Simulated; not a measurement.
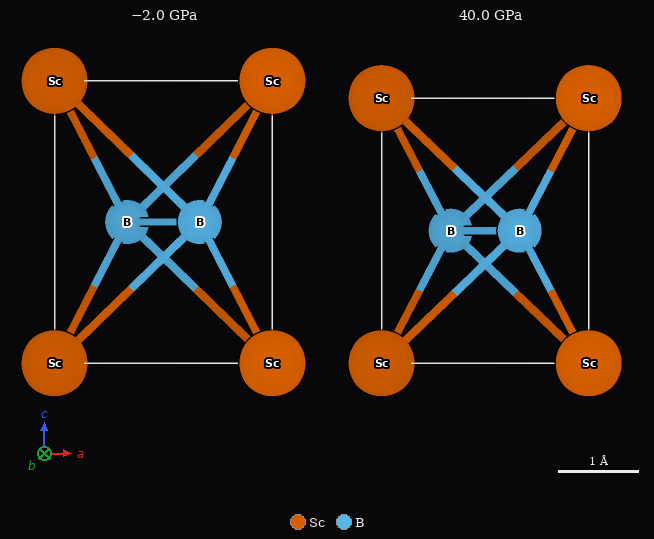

Crystalline ScB$_{2}$ (set up in P6/mmm), relaxed (cell and atoms) at several target pressures. The picture shows the first and the last member. Style: ball-and-stick. Shown: the cell of the calculation, along the b axis.

Computed with an electronic-structure code: DFT r2SCAN, scalar-relativistic, plane waves, PAW. (plane-wave cutoff 500 eV; k-point mesh 18 × 18 × 12; occupations gaussian; smearing width 0.1 eV; no spin polarisation; cell and atoms relaxed; force threshold 0.008 eV/Å)

```csv
pressure (GPa),volume (Å³/atom),a (Å),c (Å)
−2.0,10.156,3.153,3.539
0.0,10.049,3.143,3.525
2.0,9.950,3.133,3.511
5.0,9.806,3.119,3.491
10.0,?,?,?
20.0,9.210,3.060,3.407
40.0,8.620,2.998,3.322
```

Question: Fill in the missing row.

Answer: Murnaghan's form V = V₀(1 + B′P/B₀)^(−1/B′), with V₀ = 10.049 Å³ from the row at zero pressure, fits the other rows with B₀ = 195 GPa and B′ = 3.61 (largest miss 0.002 Å³). At 10.0 GPa it gives 10.049 × (1 + 3.61 × 10.0/195)^(−1/3.61) = 9.587 Å³ per atom. The calculation gives 9.588 Å³/atom (a = 3.098 Å, c = 3.461 Å). The estimate is 0.001 Å³/atom too low. From the first member to the last: Sc–Sc 3.539 → 3.322 Å, Sc–Sc 3.153 → 2.998 Å, B–Sc 2.539 → 2.399 Å.

The whole series:

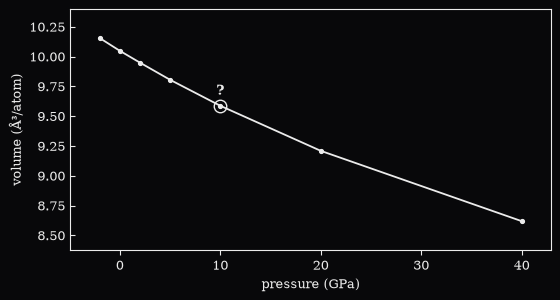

Whether another phase lies lower wasn't checked.

Cost: 7 of the runs behind this (inputs of 3 atoms) took 41 to 54 s of wall time each (median 42 s), on one thread of Arm Neoverse V1 or Arm Neoverse V2. For example: r2SCAN cell relaxation, 47 s. Launch command: `dft run input.yaml --threads 1 --pin off --max-ram 2560MiB --backend cpu --events-out ev --progress --plain --runs-dir out`. The hosts were shared, and the program was a development build.
